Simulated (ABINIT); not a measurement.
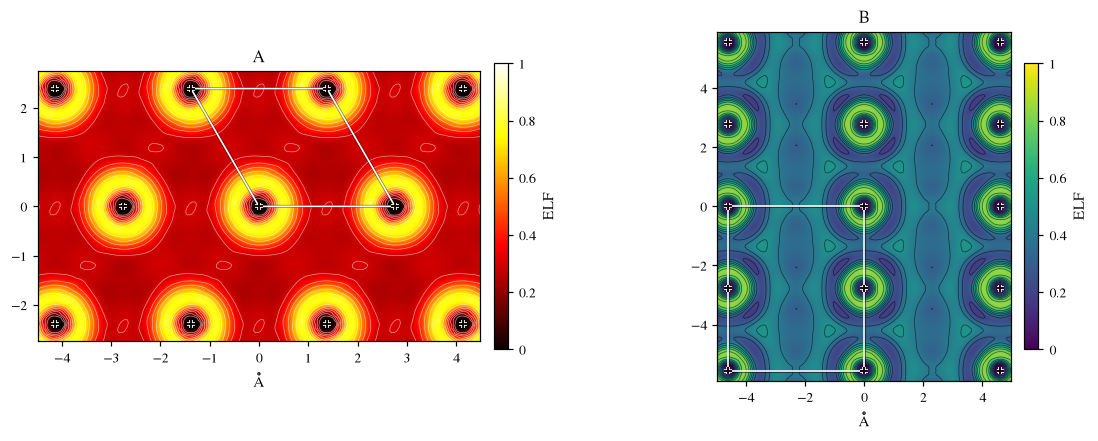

The ELF of 2 systems, each on a plane through atoms (crosses mark nuclei in the plane).

Theory: Kohn-Sham DFT of a periodic cell, PBEsol, PseudoDojo NC SR PBEsol v0.4.1 standard (ABINIT).

System 1: Pt, the (001) plane of the conventional cell. Space group P-1; a cell that goes back to a database of computed crystals (as listed there, or changed since), not necessarily the ambient phase; not relaxed (largest force 0.4 eV/Å); computed pressure about −11 GPa in this cell.

```
CELL_PARAMETERS angstrom
1.38033 -2.39081 0.00000
1.38033 2.39081 0.00000
0.00000 0.00000 4.79213
ATOMIC_POSITIONS crystal
Pt 0.14497 0.32756 0.75474
Pt 0.85503 0.67244 0.24526
```

System 2: TaW, the (101) plane of the conventional cell. Space group Cmmm; a cell that goes back to a database of computed crystals (as listed there, or changed since), not necessarily the ambient phase; computed pressure about −5 GPa in this cell.

```
W Ta
1.0
     3.22826    0.00000    0.00000
     0.00000    4.61405    0.00000
     0.00000    0.00000    4.52140
W Ta
2 2
Direct
  0.00000 0.50000 0.50000
  0.50000 0.00000 0.50000
  0.00000 0.00000 0.00000
  0.50000 0.50000 0.00000
```

Which map belongs to which system?

Answer. Panel A is system 1, Pt: the plane holds Pt. Pt–Pt (2.76 Å): the ELF is about 0.30 at the midpoint; no shared electron pair shows on this line. Panel B is system 2, TaW: the plane holds W and Ta. Ta–W (2.78 Å): the ELF is about 0.35 at the midpoint.

Time and hardware: of two timed runs behind this (PBEsol single point; inputs of 2 atoms), the shorter needed 3.9 min of wall time and the longer 13 min, on one thread of Intel Xeon Platinum 8259CL (Skylake/Cascade Lake). Launch command: `abinit run.abi > log 2>&1`. The hosts were shared with other jobs, which can slow a run.
